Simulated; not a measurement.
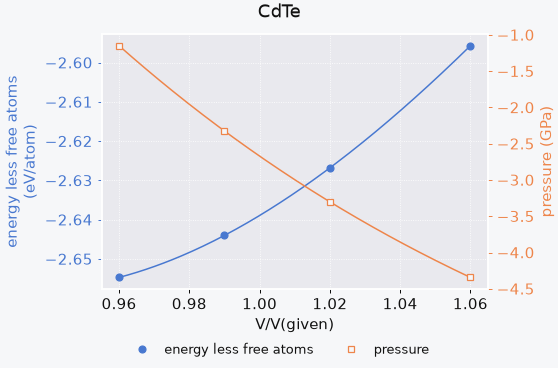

The figure shows the energy less free atoms and pressure against V/V(given) for CdTe, space group P3_121 (No. 152).

Cell as given: a = 4.625 Å, b = 4.625 Å, c = 10.500 Å, α = 90.00°, β = 90.00°, γ = 120.00°; 6 atoms.

Computed with an electronic-structure code: periodic Kohn-Sham DFT of a crystal at fixed atoms, scaled to the stated factor times the given cell; pressure positive in compression, energy less spherical unpolarised free atoms. Level: PBEsol.

```tsv
setting	value
method	all-electron LAPW
relativity	scalar
k mesh	9×9×4
occupations	Fermi–Dirac
smearing width	0.03 eV
basis error target	0.5 (meV/atom)
nucleus	Gaussian
```

V(given) is 32.41 Å³/atom.

Tabulate the plotted points.

```tsv
V/V(given)	energy less free atoms (eV/atom)	pressure (GPa)
0.96	-2.6547	-1.150
0.99	-2.6440	-2.325
1.02	-2.6268	-3.301
1.06	-2.5957	-4.343
```

Limits of the calculation: no spin-orbit coupling on heavy atoms; the volumes run don't bracket the minimum of the energy, so any equilibrium value is extrapolated; the atomic fractions, and in a volume scan the shape, are frozen while scaling, which makes layered, chain and framework solids too stiff.

Timing: 4 timed runs behind this (inputs of 6 atoms) took 1.9 to 2.1 min of wall time each, on 2 threads of Intel Xeon Platinum 8488C (Sapphire Rapids). Launch command: `dft run input.yaml --threads 2 --pin off --max-ram 8192MiB --backend cpu --events-out ev --progress --plain --runs-dir out`. The hosts were shared, so the times are rough. The program was a development build.
